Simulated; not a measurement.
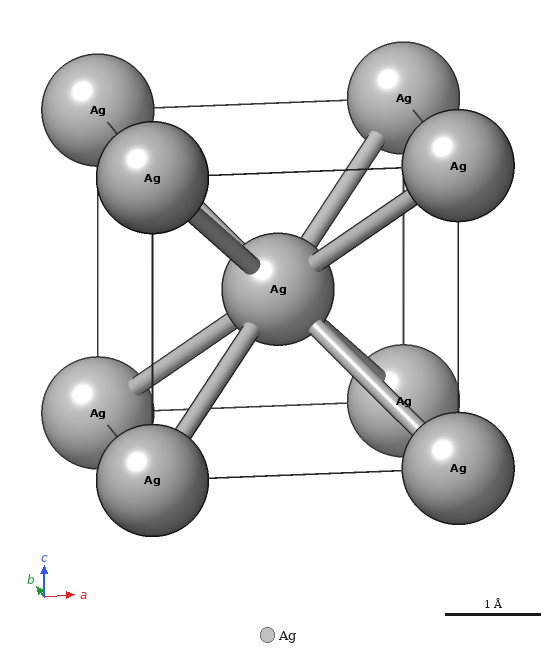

Reference structure: crystalline Ag (set up in Im-3m). The picture is a ball-and-stick view of the conventional cell (2 times the calculation's cell), seen slightly off an axis. Lengths and directions refer to the drawn axes.

Level of theory: DFT r2SCAN, scalar-relativistic, plane waves, PAW. Set-up: plane-wave cutoff 500 eV; k-point mesh 18 × 18 × 18; occupations gaussian; smearing width 0.1 eV; no spin polarisation.

The variant: Every silver atom is replaced by palladium, which gives Pd. Cell and atoms are relaxed again (to zero pressure within 0.1 GPa, forces under 0.01 eV/Å).

The input:
```yaml
crystal:
  lattice:
    - [-1.5558492586, 1.5558492586, 1.5558492586]
    - [1.5558492586, -1.5558492586, 1.5558492586]
    - [1.5558492586, 1.5558492586, -1.5558492586]
  atoms:
    - { symbol: Pd, position: [0.0, 0.0, 0.0] }
basis:
  ecutwfc: 500
kpoints:
  mp_grid: { grid: [18, 18, 18] }
hamiltonian:
  xc: r2scan
scf:
  occupations: { method: gaussian, width: 0.1 }
output:
  forces: true
  stress: true
  eigenvalues: true
relax:
  adjacent_minimum: "off"
  f_tol: 0.01
  max_steps: 60
  cell: { stress_tol: 0.1 }
```

Launched with:
```bash
dft run input.yaml --threads 1 --pin off --max-ram 2560MiB --backend cpu --events-out ev --progress --plain --runs-dir out
```

Question: Predict the response.

Answer: The volume per atom goes from 17.46 to 15.03 Å³. The volume changes by −13.9 %, with a = b = c 3.269 → 3.109 Å (−4.9 %). The space group stays Im-3m (No. 229).

The changed structure in the same view:

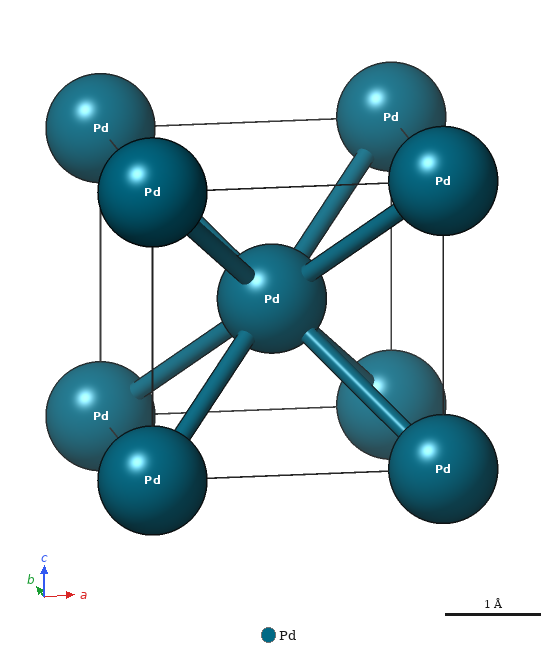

Of two of the runs behind this (r2SCAN cell relaxation), the shorter took 25 s of wall time and the longer 54 s, on one thread of Intel Xeon Platinum 8488C (Sapphire Rapids) or Intel Xeon at 2.5 GHz (Skylake/Cascade Lake). The hosts were shared, so the times are rough. The program was a development build.
